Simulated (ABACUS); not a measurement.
**OsSi: 7 runs along one coordinate**

System: OsSi (2 atoms in the cell).
Method: Kohn-Sham DFT of a periodic cell, PBE, PseudoDojo NC SR 0.4.1 PBE standard, no spin polarisation (ABACUS 3.10.1).

The 7 runs differ only in the geometry, by an even scaling of the cell at fixed fractional positions. The structure derives from a Materials Project entry.

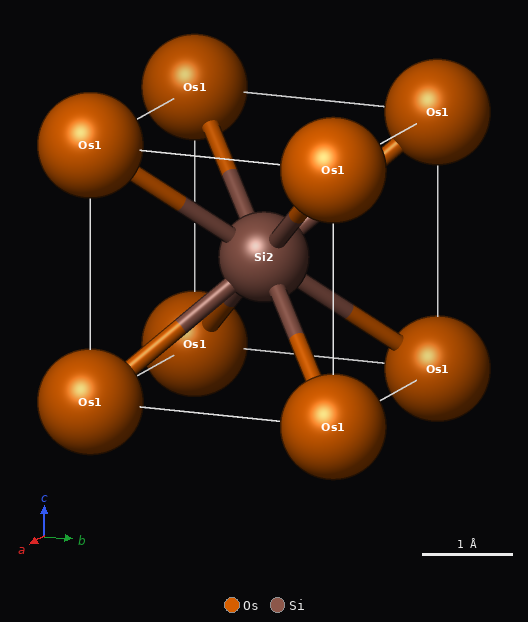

Figure 1. The structure of run 4 (ball-and-stick view of the cell of the calculation, seen slightly off an axis; atoms are numbered from 1 in the order of the input).

**Input of run 4**
```
INPUT_PARAMETERS
suffix              SiOs
calculation         scf
basis_type          pw
pseudo_dir          ./
symmetry            1
dft_functional      pbe
ecutwfc             74
pseudo_rcut         10
nspin               1
nbands              14
ks_solver           dav
smearing_method     fd
smearing_sigma      0.00367493
scf_thr             1e-08
scf_nmax            100
mixing_type         broyden
mixing_beta         0.7
cal_force           1
cal_stress          1
kpar                4
```

**File STRU of run 4**
```
ATOMIC_SPECIES
Os 190.2300 Os.upf
Si 28.0850 Si.upf

LATTICE_CONSTANT
1.8897261246

LATTICE_VECTORS
2.9377890000 0.0000000000 0.0000000000
0.0000000000 2.9377890000 0.0000000000
0.0000000000 0.0000000000 2.9377890000

ATOMIC_POSITIONS
Direct

Os
0.0
1
0.0000000000 0.0000000000 0.0000000000 1 1 1

Si
0.0
1
0.5000000000 0.5000000000 0.5000000000 1 1 1
```

**File KPT of run 4**
```
K_POINTS
0
Gamma
9 9 9 0 0 0
```

Command:
```bash
OMP_NUM_THREADS=1 mpirun -np 4 abacus > log
```

Lattice vectors (Å) and fractional positions of run 4:
```
   2.937789    0.000000    0.000000
   0.000000    2.937789    0.000000
   0.000000    0.000000    2.937789
Os  0.000000  0.000000  0.000000
Si  0.500000  0.500000  0.500000
```

Run 2 differs from it as follows:
```diff
-2.9377890000 0.0000000000 0.0000000000
-0.0000000000 2.9377890000 0.0000000000
-0.0000000000 0.0000000000 2.9377890000
+2.8980842815 0.0000000000 0.0000000000
+0.0000000000 2.8980842815 0.0000000000
+0.0000000000 0.0000000000 2.8980842815
```

**Results, with one run withheld**

```tsv
run	volume per atom (Å³)	free energy per atom, from the lowest run given (meV)	pressure (GPa)
1	11.917	85.89	29.04
2	12.170	?	?
3	12.424	20.22	13.01
4	12.677	5.05	6.25
5	12.931	0.00	0.24
6	13.185	3.91	−5.08
7	13.438	15.74	−9.79
```

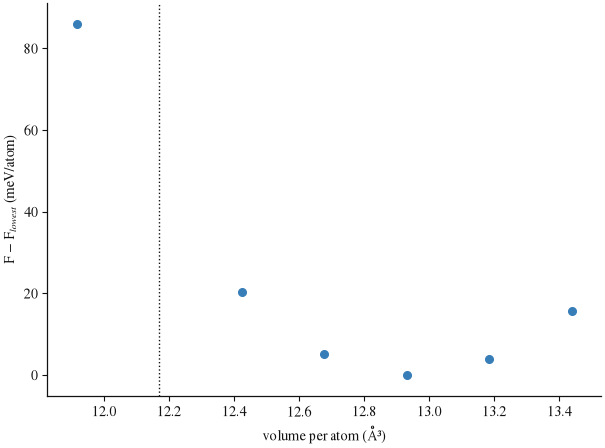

Figure 2. Free energy per atom of the runs given; the dotted line marks run 2.

Estimate the energy of run 2 from the others.

A cubic polynomial in V^(−2/3) (the Birch–Murnaghan form), fitted to the 6 runs given, misses them by at most 0.03 meV per atom. With x = V^(−2/3) − 0.18327 Å⁻², it reads F = 2.755 + 2981 x + 8.0522e+05 x² + 2.1438e+06 x³ (meV per atom). At run 2 it gives 46.74 meV per atom, and the run itself gives 46.72. The slope of the fit gives a pressure −dF/dV of 20.62 GPa there, and the run prints 20.59 GPa. The fit has its minimum at 12.943 Å³ per atom, where V d²F/dV² gives 287 GPa: the bulk modulus at this level, since symmetry fixes the shape and the positions.

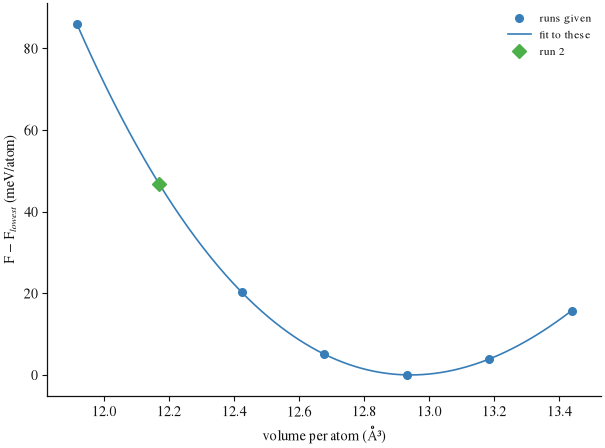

Figure 3. The fit and the withheld run.

**Some lines of the output (run 2)**
```
[...]
                          Volume (Bohr^3) = 164.259
                             Volume (A^3) = 24.3407
 E_Fermi        1.6360634344         22.2597849971
 E_Fermi        1.6259244633         22.1218372188
 E_Fermi        1.6329403871         22.2172937591
 E_Fermi        1.6288504610         22.1616474600
 E_Fermi        1.6289070737         22.1624177146
 E_KS(sigma->0) -210.8834510735      -2869.2165485043
 E_Fermi        1.6289035134         22.1623692738
 final etot is -2869.2185389 eV
 EFERMI = 22.162369274 eV
 TOTAL-PRESSURE: 205.859535 KBAR
 !FINAL_ETOT_IS -2869.2185389005817342 eV
```

Notes: Spin–orbit coupling is left out, which matters for Os.

Time and hardware: 7 timed runs behind this (PBE equation of state; inputs of 2 atoms) needed 2.1 to 3 s of wall time each (median 2.2 s), on 4 MPI ranks of Intel Xeon Platinum 8488C (Sapphire Rapids). The hosts were shared, so the times are rough.
